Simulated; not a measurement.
```yaml
crystal:
  lattice:
    - [-4.67847, 2.70112, 0.00000]
    - [1.55949, 2.70112, 0.00000]
    - [0.51983, -0.30012, -10.10587]
  atoms:
    - { symbol: Al, position: [0.46142, 0.50000, 0.65282] }
    - { symbol: Al, position: [0.96142, 0.00000, 0.65282] }
    - { symbol: Al, position: [0.40587, 0.50000, 0.15282] }
    - { symbol: Al, position: [0.90587, 0.00000, 0.15282] }
    - { symbol: Ga, position: [0.32266, 0.00000, 0.90397] }
    - { symbol: Ga, position: [0.82266, 0.50000, 0.90397] }
    - { symbol: Ga, position: [0.26711, 0.00000, 0.40397] }
    - { symbol: Ga, position: [0.76711, 0.50000, 0.40397] }
    - { symbol: N, position: [0.23290, 0.00000, 0.09609] }
    - { symbol: N, position: [0.73290, 0.50000, 0.09609] }
    - { symbol: N, position: [0.28845, 0.00000, 0.59609] }
    - { symbol: N, position: [0.78845, 0.50000, 0.59609] }
    - { symbol: N, position: [0.48212, 0.50000, 0.83912] }
    - { symbol: N, position: [0.98212, 0.00000, 0.83912] }
    - { symbol: N, position: [0.42657, 0.50000, 0.33912] }
    - { symbol: N, position: [0.92657, 0.00000, 0.33912] }
```

Space group Cm; a point of a scan over the structure, not its minimum; a structure from a database of computed crystals, not necessarily the ambient phase; not relaxed (largest force 1.1 eV/Å); PAW files of the earlier set (soft_1).

Computed with DFT LDA, scalar-relativistic, plane waves, PAW.

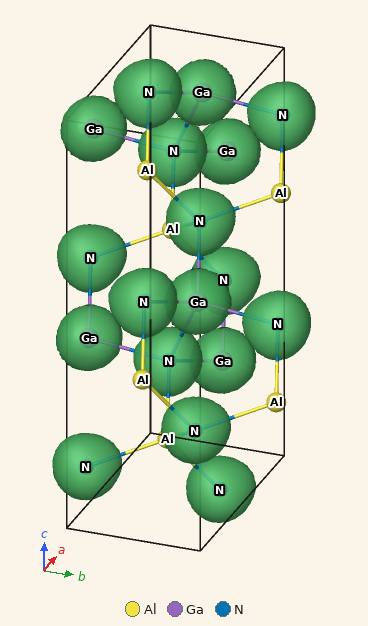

AlGaN$_{2}$. Isosurface of the valence electron density at 1 e/Å³ (green), seen at an oblique angle. Sticks mark near contacts.

In a PAW calculation such maps are meaningful between the atoms, not at the nuclei.

Question: What does this surface tell about the bonding?

Answer: At this value the density breaks into separate islands; it holds about 60 % of the electrons treated as valence (semicore included). It bridges none of the near contacts. It is pinched off along the sampled Al–N (1.88 Å), Ga–N (1.92 Å) and Ga–N (2.03 Å) contacts. On the grid the lowest density along these lines, outside the cores, is 0.59 e/Å³ (Al–N, 1.88 Å), 0.76 e/Å³ (Ga–N, 1.92 Å) and 0.61 e/Å³ (Ga–N, 2.03 Å).

The LDA single point behind this (8 atoms in its input) needed 59 s on 2 threads of Arm Neoverse N1, with a peak memory of 0.53 GiB. The command was `dft run input.yaml --threads 2 --pin off --max-ram 4096MiB --backend cpu --events-out ev --progress --plain --runs-dir out`. The host was shared with other jobs. The program was a development build.
